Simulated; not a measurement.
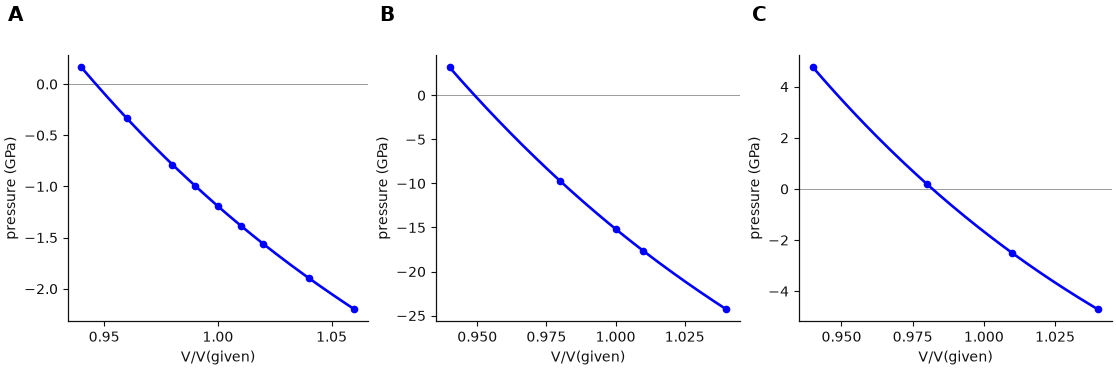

Each panel shows the pressure against V/V(given) for one of these solids: CdAg, Pm-3m (No. 221), 18.5 Å³/atom; NaH, Fm-3m (No. 225), 14.5 Å³/atom; Tc, Fm-3m (No. 225), 14.8 Å³/atom.

Calculation: periodic Kohn-Sham DFT of a crystal at fixed atoms, scaled to the stated factor times the given cell; pressure positive in compression. Level: PBEsol.

### Which panel belongs to which solid?

A is NaH (pressure from −2.200 GPa to 0.163 GPa); B is Tc (pressure from −24.3 GPa to 3.2 GPa); C is CdAg (pressure from −4.706 GPa to 4.755 GPa).

For CdAg, limits of the calculation: PAW files made with PBE.

Timing: 18 timed runs behind this needed 2.3 to 21 s of wall time each (median 4.4 s), on one thread of various Arm Neoverse and Intel Xeon processors. The hosts were shared, so the times are rough. The program was a development build.
